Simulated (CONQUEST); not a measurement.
System: GaN (space group P6_3mc).

Calculation (CONQUEST 1.3): DFT in numerical atomic orbitals with pseudopotentials, no spin polarisation; energies at scaled volumes of the given cell, shape and fractions fixed, counted from the fit's minimum, third-order Birch-Murnaghan fit. All runs: no spin polarisation.

k mesh 6×4×4; occupations Fermi–Dirac; smearing width 0.05 eV.

Settings that differ: PBEsol: potentials PseudoDojo-NC-PBEsol; LDA: potentials PseudoDojo-NC-LDA.

Predict the pressure against volume, with one curve for each functional. The cases: PBEsol; LDA.

The fitted equilibrium volumes, smallest first, are LDA 11.255, PBEsol 11.599 Å³/atom. The fitted bulk moduli, smallest first, are PBEsol 177.6, LDA 199.7 GPa. For PBEsol, the pressure falls from 19.75 GPa at volume 10.63 Å³/atom to −5.45 GPa at 11.99 Å³/atom, and changes sign near 11.60 Å³/atom. For LDA, the pressure falls from 13.24 GPa at volume 10.63 Å³/atom to −10.61 GPa at 11.99 Å³/atom, and changes sign near 11.26 Å³/atom.

PBEsol:
| volume (Å³/atom) | pressure (GPa) |
| --- | --- |
| 10.63 | 19.75 |
| 10.86 | 14.18 |
| 11.08 | 9.08 |
| 11.31 | 4.85 |
| 11.54 | 1.03 |
| 11.76 | −2.39 |
| 11.99 | −5.45 |

LDA:
| volume (Å³/atom) | pressure (GPa) |
| --- | --- |
| 10.63 | 13.24 |
| 10.86 | 7.93 |
| 11.08 | 3.07 |
| 11.31 | −0.93 |
| 11.54 | −4.53 |
| 11.76 | −7.75 |
| 11.99 | −10.61 |

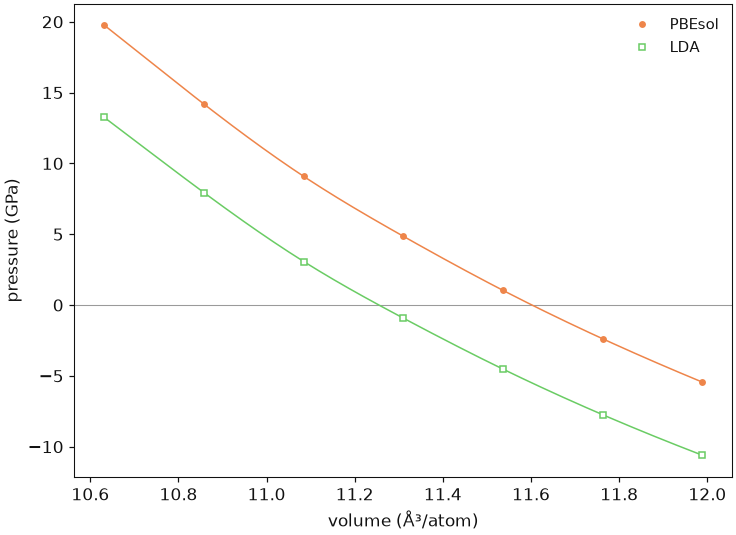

Note: the atomic fractions, and in a volume scan the shape, are frozen while scaling, which makes layered, chain and framework solids too stiff.

Wall-clock times: LDA equation of state, 12 min on one thread of AMD EPYC 9R45 (Zen 5); PBEsol equation of state, 30 min on one thread of Intel Xeon Platinum 8259CL (Skylake/Cascade Lake). The times give a sense of scale, and aren't a controlled comparison. The hosts were shared with other jobs, which can slow a run.
